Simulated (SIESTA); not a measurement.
**Energy of Ge along an even scaling of the cell**

System: Ge (2 atoms in the cell).
Method: Kohn-Sham DFT of a periodic cell, vdW-DF-cx, PseudoDojo 0.4 standard, converted to PSML, no spin polarisation (SIESTA 5.4.2).

The 7 runs differ only in the geometry, by an even scaling of the cell at fixed fractional positions. The structure derives from an entry of the Crystallography Open Database.

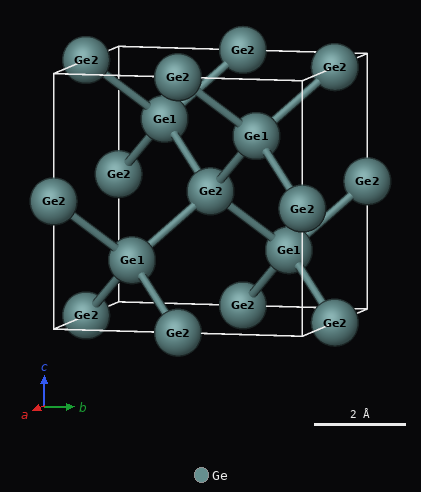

Figure 1. The structure of run 4 (ball-and-stick view of the cell 4 times as large as that of the calculation, set on its symmetry axes, seen slightly off an axis; atoms are numbered from 1 in the order of the input). An atom can appear more than once, as a periodic image.

## Input of run 4
```
SystemName                      Germanium
SystemLabel                     Ge
NumberOfSpecies                 1
NumberOfAtoms                   2
%block ChemicalSpeciesLabel
  1  32 Ge
%endblock ChemicalSpeciesLabel

LatticeConstant                 1.0 Ang
%block LatticeVectors
     0.0000000000     2.8289100000     2.8289100000
     2.8289100000     0.0000000000     2.8289100000
     2.8289100000     2.8289100000     0.0000000000
%endblock LatticeVectors
AtomicCoordinatesFormat         Fractional
%block AtomicCoordinatesAndAtomicSpecies
     0.7500000000     0.7500000000     0.7500000000  1  Ge
     0.5000000000     0.5000000000     0.5000000000  1  Ge
%endblock AtomicCoordinatesAndAtomicSpecies

%block kgrid.MonkhorstPack
    8   0   0  0.0
    0   8   0  0.0
    0   0   8  0.0
%endblock kgrid.MonkhorstPack
XC.Functional                   VDW
XC.Authors                      BH
PAO.BasisSize                   DZP
PAO.EnergyShift                 0.003 Ry
Mesh.Cutoff                     800 Ry
OccupationFunction              FD
ElectronicTemperature           0.05 eV
MaxSCFIterations                120
SCF.MustConverge                false
SCF.Mixer.Method                Pulay
SCF.Mixer.Weight                0.25
SCF.Mixer.History               8
SCF.DM.Tolerance                5.0e-05
SCF.H.Tolerance                 1.0e-03 eV
WriteForces                     true
Charge.Mulliken                 end
%block PAO.Basis
  Ge 4
  n=4 0 2
    5.960 0.000
  n=4 1 2
    8.278 0.000
  n=3 2 2
    3.189 0.000
  n=4 2 1
    8.278
%endblock PAO.Basis
```

Command:
```bash
siesta Ge.fdf > Ge.out 2>&1
```

Lattice vectors (Å) and fractional positions of run 4:
```
   0.000000    2.828910    2.828910
   2.828910    0.000000    2.828910
   2.828910    2.828910    0.000000
Ge  0.750000  0.750000  0.750000
Ge  0.500000  0.500000  0.500000
```

Run 5 differs from it as follows:
```diff
-     0.0000000000     2.8289100000     2.8289100000
-     2.8289100000     0.0000000000     2.8289100000
-     2.8289100000     2.8289100000     0.0000000000
+     0.0000000000     2.8476450493     2.8476450493
+     2.8476450493     0.0000000000     2.8476450493
+     2.8476450493     2.8476450493     0.0000000000
```

## Results, with one run withheld

```csv
run,volume per atom (Å³),"free energy per atom, from the lowest run given (meV)",pressure (GPa),gap on the mesh (eV)
1,21.281,57.22,8.69,0.35
2,21.733,36.09,6.22,0.28
3,22.186,21.32,4.51,0.20
4,22.639,10.19,3.31,0.00
5,23.092,?,?,?
6,23.545,0.00,0.37,0.00
7,23.997,0.75,−0.86,0.00
```

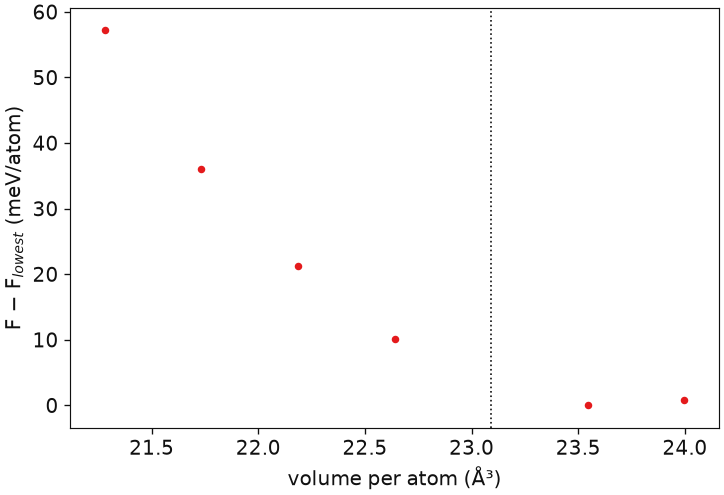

Figure 2. Free energy per atom of the runs given; the dotted line marks run 5.

Fit the runs given and predict run 5.

A cubic polynomial in V^(−2/3) (the Birch–Murnaghan form), fitted to the 6 runs given, misses them by at most 0.44 meV per atom. With x = V^(−2/3) − 0.12536 Å⁻², it reads F = 12.313 + 5833.7 x + 6.9348e+05 x² + 4.0888e+05 x³ (meV per atom). At run 5 it gives 3.29 meV per atom, and the run itself gives 3.20. The slope of the fit gives a pressure −dF/dV of 1.71 GPa there, and the run prints 1.72 GPa. The fit has its minimum at 23.718 Å³ per atom, where V d²F/dV² gives 60.6 GPa: the bulk modulus at this level, since symmetry fixes the shape and the positions. The gap on the mesh lies between 0.00 eV (run 4) and 0.35 eV (run 1); run 5 has 0.00 eV. These are gaps of this functional on this mesh, which can miss the band edges; they aren't the measured gap.

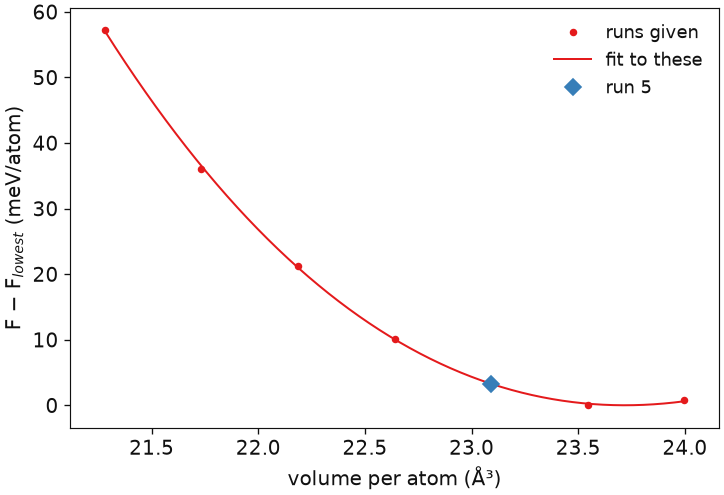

Figure 3. The fit and the withheld run.

## Some lines of the output (run 5)
```
[...]
outcell: Cell volume (Ang**3)        :     46.1836
stepf: Fermi-Dirac step function
siesta: Etot    =     -4858.019875
siesta: FreeEng =     -4858.020740
        iscf     Eharris(eV)        E_KS(eV)     FreeEng(eV)     dDmax    Ef(eV) dHmax(eV)
siesta: E_KS(eV) =            -4858.0580
siesta: E_KS - E_eggbox =     -4858.0580
siesta: Etot    =     -4858.057982
siesta: FreeEng =     -4858.058869
siesta:         Fermi =      -4.618798
siesta: Cell volume =         46.183576 Ang**3
    Orbital volume contribution        =           2.507354 eV
```

Notes on the run: xc_check: WARNING: Pseudopotential generated with GGA PBE functional. Points of doubt noted for this run: mulliken charges of long orbitals. With a small basis of atomic orbitals these values can differ much from converged plane-wave results.

Cost: 7 timed runs behind this (vdW-DF-cx single point; inputs of 2 atoms) took 60 to 70 s of wall time each (median 65 s), on one thread of Intel Xeon 6975P-C (Granite Rapids). Launch command of the longest: `siesta < Ge.fdf > Ge.out 2>&1`. The hosts were shared, so the times are rough.
